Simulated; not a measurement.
Scan of the k-point mesh.
- system: SrCd (Pm-3m, 2 atoms in the cell)
- method: DFT, PBE, PAW with the program's default frozen-core files, scalar-relativistic; cutoff 420 eV, Fermi–Dirac smearing of 0.08 eV
ΔE is the free energy less its value at the densest setting, 14×14×14.
Dashed lines or grey bands mark the tolerance: 1 meV/atom.
On logarithmic panels, open markers lie below the reference value and filled ones above.
Values: 3×3×3, 5×5×5, 8×8×8 and 14×14×14.

How do the results converge (to 1 meV/atom)?

Answer. The free energy at the last setting but one, 8×8×8, is still more than 1 meV/atom from the densest setting's value, so the scan doesn't show it converged. It is off by 150 meV/atom at 3×3×3, 20 meV/atom at 5×5×5 and 3.9 meV/atom at 8×8×8.

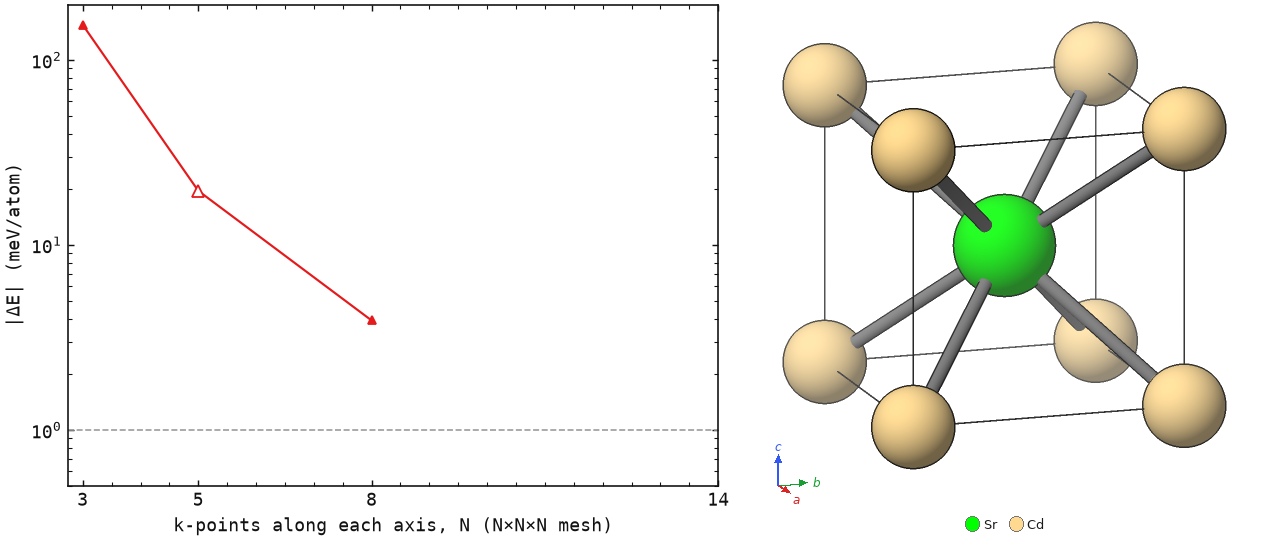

Beside the plot: the structure.

Cost: 4 timed runs behind this (inputs of 2 atoms) needed 2.3 to 9.7 s of wall time each, on one thread of Arm Neoverse V1. The hosts were shared with other jobs. The program was a development build.
